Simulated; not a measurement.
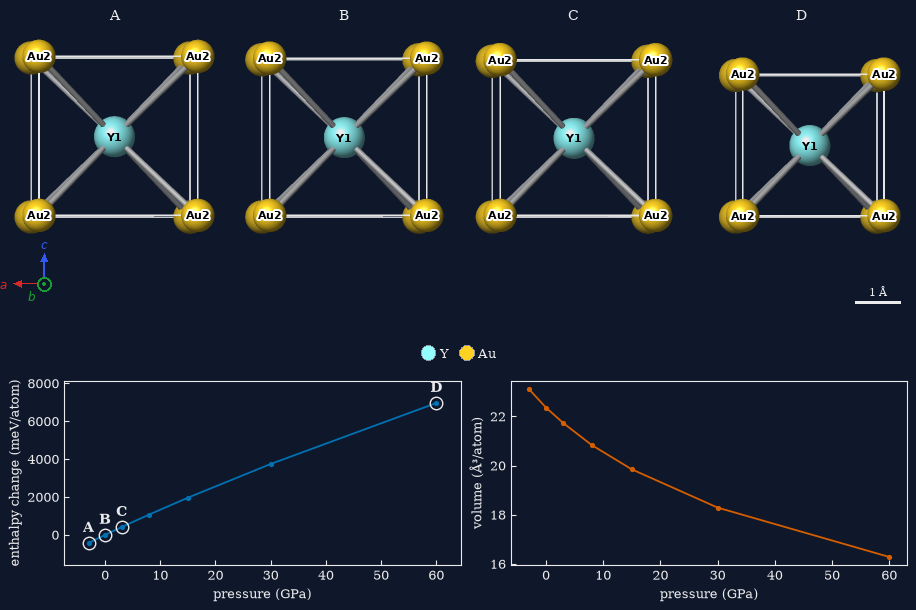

Members of a series of calculations on a crystal of YAu (set up in Pm-3m), marked on the first curve. A ball-and-stick model of the cell of the calculation, seen from a free direction.

These are results of an electronic-structure code, DFT PBEsol, scalar-relativistic, plane waves, PAW, not measurements. Set-up: plane-wave cutoff 420 eV; occupations gaussian; smearing width 0.1 eV; no spin polarisation. The k-mesh is chosen for each cell (12×12×12, 14×14×14).

Q: Describe the series.

A: The structure is relaxed at several pressures. A (pressure −3.0 GPa): enthalpy change −426 meV/atom, volume 23.12 Å³ per atom. B (pressure 0.0 GPa): enthalpy change 0.0 meV/atom, volume 22.36 Å³ per atom. C (pressure 3.0 GPa): enthalpy change 413 meV/atom, volume 21.74 Å³ per atom. D (pressure 60.0 GPa): enthalpy change 6968 meV/atom, volume 16.29 Å³ per atom. The rest compares A with D. Cell: a = b = c 3.589 → 3.194 Å (−11.0 %). Volume −29.6 %. Among the bonded contacts that change: Au–Y 3.108 → 2.766 Å.

Cost: 7 of the runs behind this (inputs of 2 atoms) took 3.6 to 15 s of wall time each (median 7.8 s), on one thread of Arm Neoverse V2 or Intel Xeon 6975P-C (Granite Rapids). Among them: PBEsol cell relaxation, 12 s. The hosts were shared, so the times are rough. The program was a development build.
